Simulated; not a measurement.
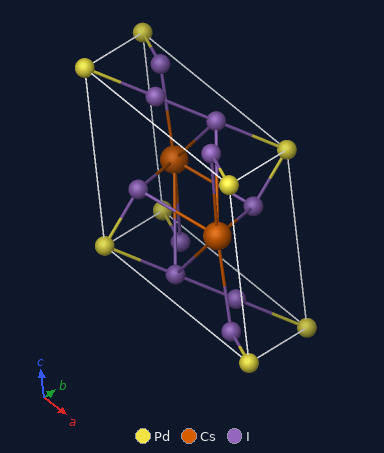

Shown here is a ball-and-stick view of the crystal, taken slightly off an axis. The edges of the simulation cell are marked.

```
CELL_PARAMETERS angstrom
-4.53346 4.53346 4.66109
4.53346 -4.53346 4.66109
4.53346 4.53346 -4.66109
ATOMIC_POSITIONS crystal
Pd 0.00000 0.00000 0.00000
Cs 0.75000 0.25000 0.50000
Cs 0.25000 0.75000 0.50000
I 0.79379 0.79379 0.58758
I 0.79379 0.20621 0.00000
I 0.20621 0.20621 0.41242
I 0.20621 0.79379 0.00000
I 0.65006 0.65006 0.00000
I 0.34994 0.34994 0.00000
```

Setup: unnamed code, DFT, PAW plane waves, PBEsol; 420 eV cutoff, a 4×4×4 k-point grid, Gaussian smearing of 0.27 eV, no spin polarisation.

List the Bader charges.

Cs +0.81 e; Pd +0.08 e; I -0.37 to -0.12 e.

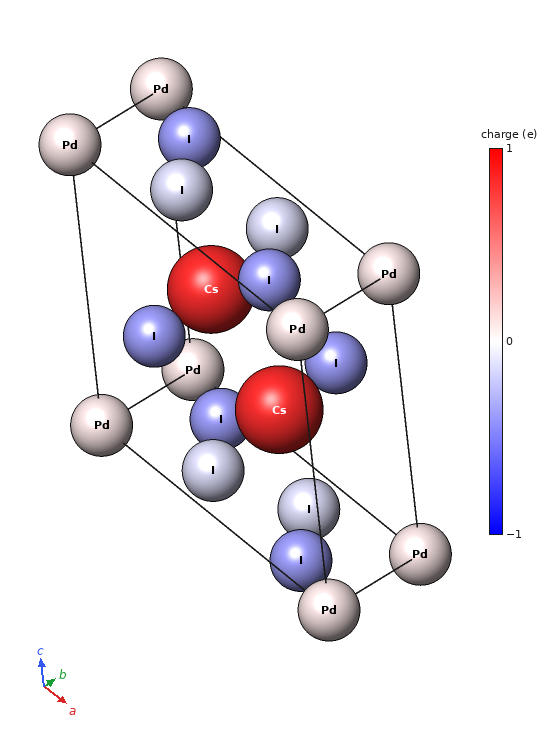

The atoms coloured by those charges.

Where the cell comes from: a measured structure from the Crystallography Open Database, scaled to 102.7 % of the listed volume. No relaxation was applied. It was the input of a calculation with the program.

Timing: the run behind this (9 atoms in its input) needed 2 min (wall time) on one thread of Arm Neoverse V2, with a peak memory of 1.4 GiB. Command: `dft run input.yaml --threads 1 --pin off --max-ram 2560MiB --backend cpu --events-out ev --progress --plain --runs-dir out`. The host was shared, and the program was a development build.
